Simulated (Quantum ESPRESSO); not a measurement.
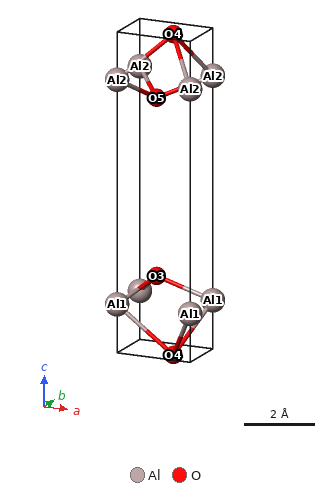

**Figure 1.** The structure (ball-and-stick view of the cell of the calculation, seen slightly off an axis; atoms are numbered from 1 in the order of the input). An atom can appear more than once, as a periodic image. Near neighbours in the periodic cell (some may lie outside the picture): Al has 6 O at 1.76 to 2.21 Å; O has 3 Al at 1.76 to 1.83 Å; O has 6 Al at 2.14 to 2.21 Å.

# Single-point calculation of Al₂O₃

- system: Al₂O₃ (P1, 5 atoms in the cell)
- method: Kohn-Sham DFT of a periodic cell, PBE, SSSP 1.3 efficiency PBE, no spin polarisation (Quantum ESPRESSO 7.5)

The structure derives from a Materials Project entry.

### The program's output
```
This program is part of the open-source Quantum ESPRESSO suite
     for quantum simulation of materials; please cite
         "P. Giannozzi et al., J. Phys.:Condens. Matter 21 395502 (2009);
         "P. Giannozzi et al., J. Phys.:Condens. Matter 29 465901 (2017);
         "P. Giannozzi et al., J. Chem. Phys. 152 154105 (2020);
          URL
     in publications or presentations arising from this work. More details at

     file Al.pbe-n-kjpaw_psl.1.0.0.UPF: wavefunction(s)  3S 3P renormalized
     file O.pbe-n-kjpaw_psl.0.1.UPF: wavefunction(s)  2P renormalized

     G-vector sticks info
     --------------------
     sticks:   dense  smooth     PW     G-vecs:    dense   smooth      PW
     Sum         913     451    139                70761    24965    4131

     Using Slab Decomposition

     bravais-lattice index     =            0
     lattice parameter (alat)  =       5.4506  a.u.
     unit-cell volume          =     453.9537 (a.u.)^3
     number of atoms/cell      =            5
     number of atomic types    =            2
     number of electrons       =        24.00
     number of Kohn-Sham states=           19
     kinetic-energy cutoff     =      55.0000  Ry
     charge density cutoff     =     440.0000  Ry
     scf convergence threshold =      1.0E-09
     mixing beta               =       0.5000
     number of iterations used =            8  plain     mixing
     Exchange-correlation= SLA  PW   PBX  PBC
                           (   1   4   3   4   0   0   0)

     celldm(1)=   5.450584  celldm(2)=   0.000000  celldm(3)=   0.000000
     celldm(4)=   0.000000  celldm(5)=   0.000000  celldm(6)=   0.000000

     crystal axes: (cart. coord. in units of alat)
               a(1) = (   1.000000   0.000000   0.000000 )
               a(2) = (  -0.500000   0.866025   0.000000 )
               a(3) = (   0.000000   0.000000   3.237067 )

     reciprocal axes: (cart. coord. in units 2 pi/alat)
               b(1) = (  1.000000  0.577350 -0.000000 )
               b(2) = (  0.000000  1.154701  0.000000 )
               b(3) = (  0.000000 -0.000000  0.308922 )

     PseudoPot. # 1 for Al read from file:
     Al.pbe-n-kjpaw_psl.1.0.0.UPF
     Pseudo is Projector augmented-wave + core cor, Zval =  3.0
     Generated using "atomic" code by A. Dal Corso  v.5.1
     Shape of augmentation charge: PSQ
     Using radial grid of 1135 points,  6 beta functions with:
                l(1) =   0
                l(2) =   0
                l(3) =   1
                l(4) =   1
                l(5) =   2
                l(6) =   2
     Q(r) pseudized with 0 coefficients

     PseudoPot. # 2 for O  read from file:
     O.pbe-n-kjpaw_psl.0.1.UPF
     Pseudo is Projector augmented-wave + core cor, Zval =  6.0
     Generated using "atomic" code by A. Dal Corso  v.5.0.99 svn rev. 10869
     Shape of augmentation charge: BESSEL
     Using radial grid of 1095 points,  4 beta functions with:
                l(1) =   0
                l(2) =   0
                l(3) =   1
                l(4) =   1
     Q(r) pseudized with 0 coefficients

     atomic species   valence    mass     pseudopotential
     Al                3.00    26.98150     Al( 1.00)
     O                 6.00    15.99900     O ( 1.00)

     No symmetry found

   Cartesian axes

     site n.     atom                  positions (alat units)
         1        Al     tau(   1) = (  -0.4954274   0.8609688   0.4903058  )
         2        Al     tau(   2) = (  -0.4954274   0.8609688   2.7563027  )
         3        O      tau(   3) = (  -0.0030484   0.5807213   0.7164745  )
         4        O      tau(   4) = (   0.4969516   0.2920462   3.2338871  )
         5        O      tau(   5) = (  -0.0030484   0.5807213   2.5142322  )

     number of k points=   182  Fermi-Dirac smearing, width (Ry)=  0.0037

     Number of k-points >= 100: set verbosity='high' to print them.

     Dense  grid:    70761 G-vectors     FFT dimensions: (  40,  40, 120)

     Smooth grid:    24965 G-vectors     FFT dimensions: (  25,  25,  90)

     Initial potential from superposition of free atoms

     starting charge      23.9954, renormalised to      24.0000
     Starting wfcs are   20 randomized atomic wfcs

     Self-consistent Calculation

     iteration #  1     ecut=    55.00 Ry     beta= 0.50
     Davidson diagonalization with overlap
     ethr =  1.00E-02,  avg # of iterations =  6.3

     total energy              =    -204.23828441 Ry
     estimated scf accuracy    <       1.09751964 Ry

     iteration #  2     ecut=    55.00 Ry     beta= 0.50
     Davidson diagonalization with overlap
     ethr =  4.57E-03,  avg # of iterations =  2.0

     total energy              =    -204.56743994 Ry
     estimated scf accuracy    <       0.16440668 Ry

     iteration #  3     ecut=    55.00 Ry     beta= 0.50
     Davidson diagonalization with overlap
     ethr =  6.85E-04,  avg # of iterations =  2.4

     total energy              =    -204.58985533 Ry
     estimated scf accuracy    <       0.01257680 Ry

     iteration #  4     ecut=    55.00 Ry     beta= 0.50
     Davidson diagonalization with overlap
     ethr =  5.24E-05,  avg # of iterations =  6.3

     total energy              =    -204.59183891 Ry
     estimated scf accuracy    <       0.00432835 Ry

     iteration #  5     ecut=    55.00 Ry     beta= 0.50
     Davidson diagonalization with overlap
     c_bands:  1 eigenvalues not converged
     ethr =  1.80E-05,  avg # of iterations =  3.7

     total energy              =    -204.59212433 Ry
     estimated scf accuracy    <       0.00050663 Ry

     iteration #  6     ecut=    55.00 Ry     beta= 0.50
     Davidson diagonalization with overlap
     c_bands:  1 eigenvalues not converged
     ethr =  2.11E-06,  avg # of iterations =  5.3

     total energy              =    -204.59225764 Ry
     estimated scf accuracy    <       0.00001917 Ry

     iteration #  7     ecut=    55.00 Ry     beta= 0.50
     Davidson diagonalization with overlap
     ethr =  7.99E-08,  avg # of iterations =  2.1

     total energy              =    -204.59226152 Ry
     estimated scf accuracy    <       0.00000152 Ry

     iteration #  8     ecut=    55.00 Ry     beta= 0.50
     Davidson diagonalization with overlap
     ethr =  6.33E-09,  avg # of iterations =  2.0

     total energy              =    -204.59226179 Ry
     estimated scf accuracy    <       0.00000069 Ry

     iteration #  9     ecut=    55.00 Ry     beta= 0.50
     Davidson diagonalization with overlap
     ethr =  2.87E-09,  avg # of iterations =  2.0

     total energy              =    -204.59226195 Ry
     estimated scf accuracy    <       0.00000002 Ry

     iteration # 10     ecut=    55.00 Ry     beta= 0.50
     Davidson diagonalization with overlap
     ethr =  7.19E-11,  avg # of iterations =  2.5

     total energy              =    -204.59226195 Ry
     estimated scf accuracy    <       0.00000003 Ry

     iteration # 11     ecut=    55.00 Ry     beta= 0.50
     Davidson diagonalization with overlap
     ethr =  7.19E-11,  avg # of iterations =  2.0

     End of self-consistent calculation

     Number of k-points >= 100: set verbosity='high' to print the bands.

     the Fermi energy is     4.2270 ev

!    total energy              =    -204.59226195 Ry
     total all-electron energy =     -1423.418502 Ry
     estimated scf accuracy    <          8.7E-11 Ry
     smearing contrib. (-TS)   =       0.00000000 Ry
     internal energy E=F+TS    =    -204.59226195 Ry

     The total energy is F=E-TS. E is the sum of the following terms:
     one-electron contribution =    -135.64479941 Ry
     hartree contribution      =      80.92727771 Ry
     xc contribution           =     -28.08847529 Ry
     ewald contribution        =     -23.94324246 Ry
     one-center paw contrib.   =     -97.84302250 Ry

     convergence has been achieved in  11 iterations

     Forces acting on atoms (cartesian axes, Ry/au):

     atom    1 type  1   force =    -0.01588153    0.01582042   -0.01966731
     atom    2 type  1   force =    -0.01423808    0.01422328   -0.01241191
     atom    3 type  2   force =     0.01627485   -0.01626435    0.01507966
     atom    4 type  2   force =    -0.00060785    0.00066746    0.01039921
     atom    5 type  2   force =     0.01445260   -0.01444682    0.00660035

     Total force =     0.052681     Total SCF correction =     0.000018

     Computing stress (Cartesian axis) and pressure

          total   stress  (Ry/bohr**3)                   (kbar)     P=        6.18
   0.00016661  -0.00010468   0.00000327           24.51      -15.40        0.48
  -0.00010468  -0.00005386  -0.00000350          -15.40       -7.92       -0.51
   0.00000327  -0.00000350   0.00001336            0.48       -0.51        1.97

=------------------------------------------------------------------------------=
   JOB DONE.
=------------------------------------------------------------------------------=
```

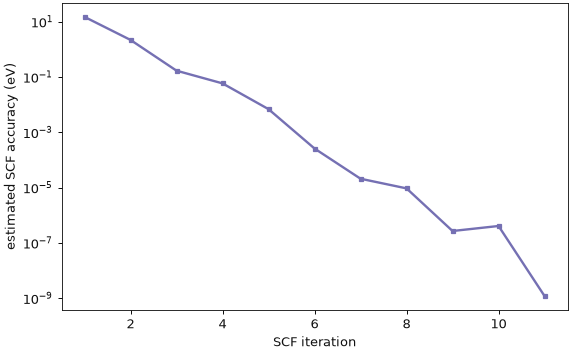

**Figure 2.** Convergence of the self-consistent field: estimated SCF accuracy against the iteration. The field takes 11 iterations in all.

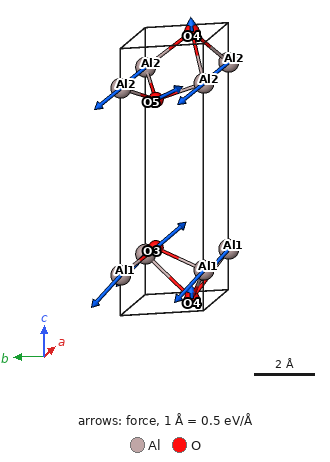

**Figure 3.** Forces on the atoms as blue arrows (ball-and-stick view of the cell of the calculation, seen at an oblique angle; atoms are numbered from 1 in the order of the input). The largest act on Al1 (0.77 eV/Å); O3 (0.71 eV/Å); Al2 (0.61 eV/Å); O5 (0.55 eV/Å), among others. The geometry is not a stationary point of this energy.

The run was set up as follows.

### The input
```
&CONTROL
  calculation = 'scf'
  prefix = 'pwscf'
  outdir = './tmp'
  pseudo_dir = './pseudo'
  tprnfor = .true.
  tstress = .true.
  disk_io = 'nowf'
/
&SYSTEM
  ibrav = 0
  nat = 5
  ntyp = 2
  ecutwfc = 55
  ecutrho = 440
  nbnd = 19
  occupations = 'smearing'
  smearing = 'fd'
  degauss = 0.00367493
/
&ELECTRONS
  conv_thr = 1d-09
  electron_maxstep = 120
  mixing_beta = 0.5
/
ATOMIC_SPECIES
Al    26.9815 Al.pbe-n-kjpaw_psl.1.0.0.UPF
O     15.9990 O.pbe-n-kjpaw_psl.0.1.UPF
CELL_PARAMETERS angstrom
   2.8843249500    0.0000000000    0.0000000000
  -1.4421624700    2.4978986800    0.0000000000
   0.0000000000    0.0000000000    9.3367544600
ATOMIC_POSITIONS crystal
Al     0.0016532100    0.9941611300    0.1514660500
Al     0.0016532100    0.9941611300    0.8514813900
O      0.3322311900    0.6705592500    0.2213344400
O      0.6655645300    0.3372259100    0.9990175200
O      0.3322311900    0.6705592500    0.7767006000
K_POINTS automatic
11 11 3 0 0 0
```

Run as:
```bash
OMP_NUM_THREADS=1 pw.x -in pw.in > pw.out
```

### Results in brief

```tsv
quantity	value
outcome	converged
space group (tolerance 0.01 Å)	P1 (1)
electrons treated	24
free energy	−2783.6195 eV
Fermi energy	4.227 eV
gap on the k-point mesh	4.74 eV
pressure	0.62 GPa
largest force (length of the vector)	0.767 eV/Å
hardware	1 thread of Intel Xeon @ 2.90GHz (Ice Lake), 16 GiB of memory available, shared host
wall time	2.5 min
peak memory	0.44 GiB
```
